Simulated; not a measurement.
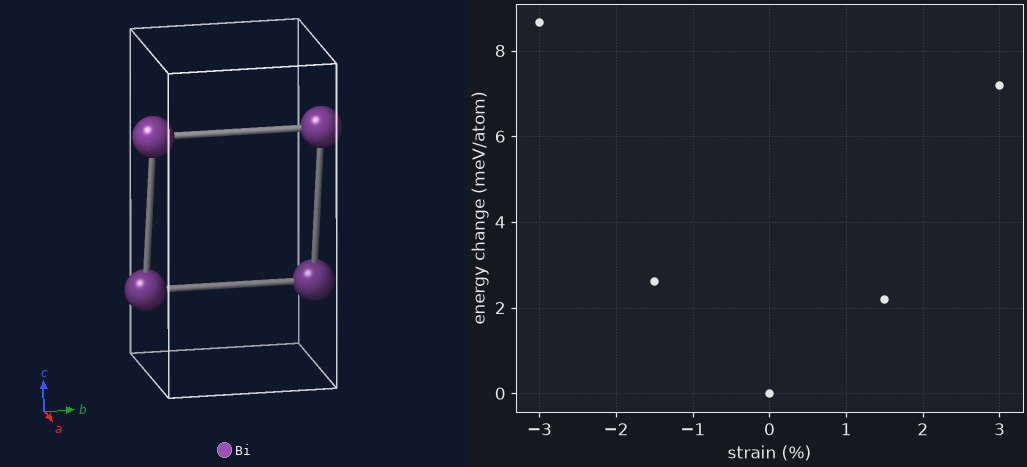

The figure shows the energy change against strain for Bi, space group P2/m (No. 10). The cell is drawn beside the plot.

Structure:
```
CELL_PARAMETERS angstrom
3.24818 0.00000 0.00000
0.00000 3.23013 0.00000
-0.01408 0.00000 6.31013
ATOMIC_POSITIONS crystal
Bi 0.39833 0.00000 0.25002
Bi 0.60167 0.00000 0.74998
```

Calculation: energy, stress and cell of a relaxed crystal along a series of strains, atoms and what the cell freedom names relaxed within the symmetry; plane waves with PAW datasets, Γ-centred k mesh; energies extrapolated to zero smearing. Level: PBEsol, no spin polarisation.

```csv
setting,value
wave cutoff,420 eV
k mesh,14×14×8
occupations,Gaussian
smearing width,0.1 eV
strain kind,uniaxial along a
cell freedom,"lengths b and c free, angles held"
```

Is the starting structure at a minimum along this coordinate?

Yes: the energy rises on both sides of the starting structure, which is therefore a minimum along this path.

Is there a gap?

No, the levels on the k mesh show a metal at every point.

Wall time of the runs with 2 atoms in the input: PBEsol single point, 17 s; PBEsol cell relaxation (4 runs), 1.7 to 2.3 min each. They ran on one thread (processor not recorded). Each time covers all that its run computed. The program was a development build.
